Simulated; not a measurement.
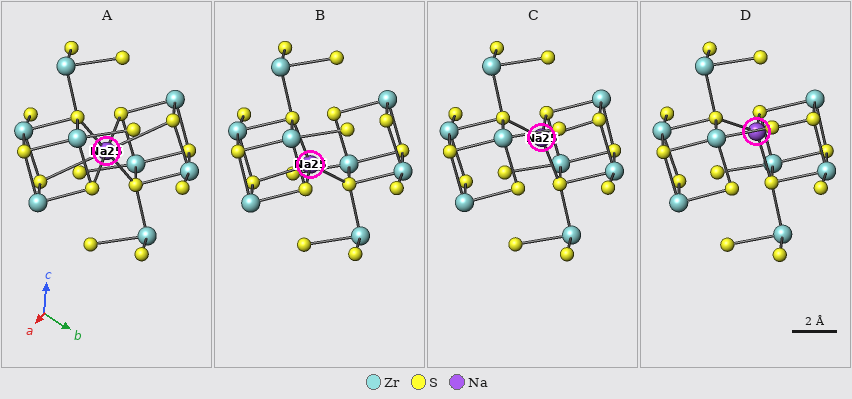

4 geometries from a converged minimum-energy path of a defect cell of composition NaZr8S16 (cell charge +1) (25 atoms in the cell), shuffled. The picture is a ball-and-stick view of the atoms within 5.2 Å of the middle of the path, seen slightly off an axis. The moving atom is ringed, with any periodic copies. Bonds to atoms that aren't drawn are left out.

Computed with DFT PBE, scalar-relativistic, plane waves, PAW. Run with plane-wave cutoff 420 eV; k-point mesh 2 × 2 × 2; Gaussian smearing 0.02 eV; 5 movable images; climbing image.

**Which of them lies highest in energy?**

A. In order along the path, whose images run from 0 to 6: B (image 1, +0.030 eV), A (image 3, +0.165 eV), C (image 5, +0.030 eV), D (image 6, 0.000 eV). The Na atom travels furthest, 2.10 Å from end to end, roughly along [0 1 2], on a straight line. At the highest image its nearest neighbour (S) is 2.50 Å away, against 2.54 Å at the start, and the surrounding atoms stand up to 0.12 Å off the mean of their end positions.

Limits of the set-up: the cell is charged, on a uniform background, and energies carry no finite-size correction.

Cost: 11 min on 4 threads of Arm Neoverse V1, with other jobs on the host, peak memory 3.3 GiB.
